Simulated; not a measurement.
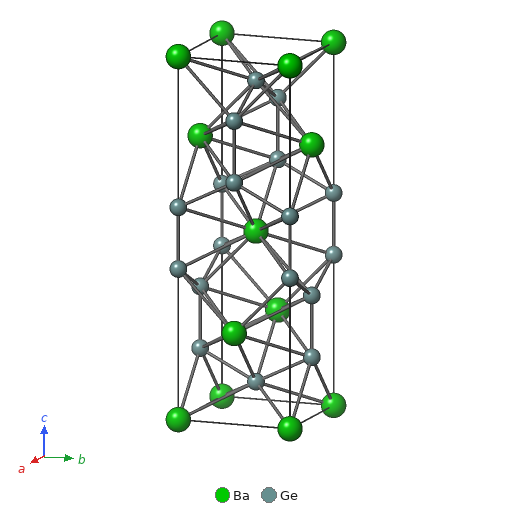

System: BaGe₂, space group I4_1/amd (No. 141). The picture shows the conventional cell.

Structure:
```yaml
crystal:
  lattice:
    - [-2.37750, 2.37750, 7.36550]
    - [2.37750, -2.37750, 7.36550]
    - [2.37750, 2.37750, -7.36550]
  atoms:
    - { symbol: Ba, position: [0.00000, 0.00000, 0.00000] }
    - { symbol: Ba, position: [0.75000, 0.25000, 0.50000] }
    - { symbol: Ge, position: [0.41500, 0.41500, 0.00000] }
    - { symbol: Ge, position: [0.16500, 0.66500, 0.50000] }
    - { symbol: Ge, position: [0.33500, 0.83500, 0.50000] }
    - { symbol: Ge, position: [0.58500, 0.58500, 0.00000] }
```

Computed with an electronic-structure code: volume and cell lengths of one structure relaxed by several density functionals; plane waves with PAW datasets, Γ-centred k mesh. All runs: no spin polarisation.

| setting | value |
| --- | --- |
| occupations | Gaussian |
| smearing width | 0.1 eV |

The space group named is that of the starting cell.

What does the calculation give for the volume by functional? The cases: PBE; PBEsol.

PBEsol gives 27.10 Å³/atom, PBE 28.72 Å³/atom.

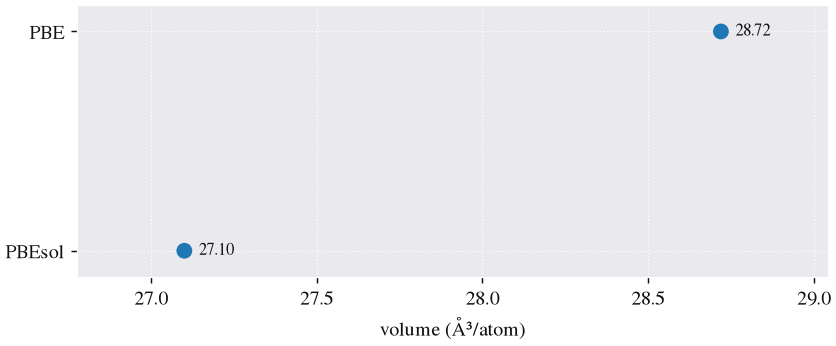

Wall-clock times with 6 atoms in the input, where recorded: PBE cell relaxation, 4.5 min; PBEsol cell relaxation, 5 min. They ran on one thread of Intel Xeon Platinum 8375C (Ice Lake). Each time covers all that its run computed. The hosts were shared with other jobs. The program was a development build.
